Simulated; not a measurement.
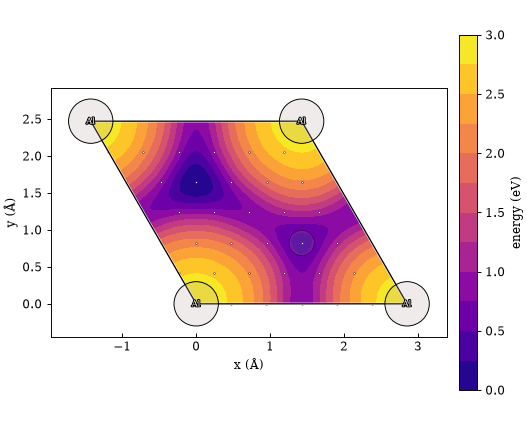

O on an Al(001) slab cut from the P6_3/mmc phase, its upper half relaxed before the scan (36 atoms of substrate and one adsorbate in a 2 × 2 cell). 
- O is moved over the surface cell; relaxed at each place: the height of the adsorbate's atoms; substrate rigid; the origin of the map has the adsorbate above Al33.
- Places are given modulo a cell vector. The map is drawn in real space over the plane of the surface.
- The grid has 6 × 6 points; 10 points were computed and 26 follow by symmetry.
- Places are given in fractions of the 1 × 1 surface cell.
- All energies are given in eV relative to the lowest grid point.
- This map comes from DFT PBE, scalar-relativistic, plane waves, PAW. Settings: cutoff 420 eV, k-mesh 6×6×1, gaussian smearing 0.1 eV, no spin polarisation.

Drawn: filled contours, dots at the grid points, labelled circles for the atoms of the top layer and small ones for the second layer, the outline of one cell of the plane. Between grid points the surface is interpolated.

The lowest grid point is at a threefold hollow over a third-layer Al atom, (2/6, 4/6) of the cell vectors. There is a further well near a threefold hollow over a second-layer Al atom, (4/6, 2/6) of the cell vectors (0.41 eV above the lowest at that grid point). The highest grid point, the top site over a surface Al atom, (0/6, 0/6) of the cell vectors, lies 2.93 eV above the lowest. On the interpolated surface the easiest way out of the lowest well to the well at a threefold hollow over a second-layer Al atom, (4/6, 2/6) of the cell vectors passes a barrier of about 0.83 eV. At the lowest point the adsorbate has 3 Al at 1.85 Å as nearest neighbours, at the highest 1 Al at 1.67 Å. Its relaxed height above the top atom is 0.84 Å at the lowest and 1.67 Å at the highest point.

O is replaced by Cl; all else is set up alike.

Q: What does this change do to the map?

A: The minimum (interpolated where it lies between grid points) moves from a threefold hollow over a third-layer Al atom, (2/6, 4/6) of the cell vectors to the top site over a surface Al atom, (0/6, 0/6) of the cell vectors. The highest place moves from the top site over a surface Al atom, (0/6, 0/6) of the cell vectors to a threefold hollow over a second-layer Al atom, (4/6, 2/6) of the cell vectors. The span from the lowest to the highest grid point shrinks from 2.93 to 0.17 eV. The easiest pass out of the lowest well goes from about 0.83 to about 0.091 eV on the interpolated surfaces. In the new map: at the lowest point the adsorbate has 1 Al at 2.24 Å as nearest neighbours, at the highest 3 Al at 2.66 Å. Its relaxed height above the top atom is 2.24 Å at the lowest and 2.09 Å at the highest point.

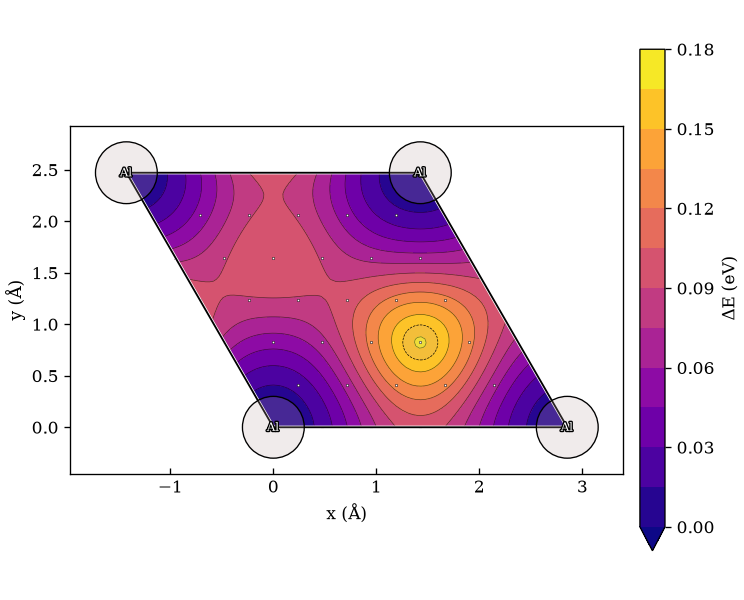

The map after the change, on a colour scale of its own. Drawn: filled contours, dots at the grid points, labelled circles for the atoms of the top layer and small ones for the second layer, the outline of one cell of the plane. Between grid points the surface is interpolated.

PAW datasets: the set soft_1.

Cost: of two timed runs behind this (inputs of 37 atoms), the shorter took 6.9 min of wall time and the longer 13 min, on 4 threads of AMD EPYC 9R45 (Zen 5) or Intel Xeon Platinum 8488C (Sapphire Rapids). Launch command: `dft run input.yaml --threads 4 --pin off --max-ram 12288MiB --backend cpu --events-out ev --progress --plain --runs-dir out`. The hosts were shared with other jobs. The program was a development build.
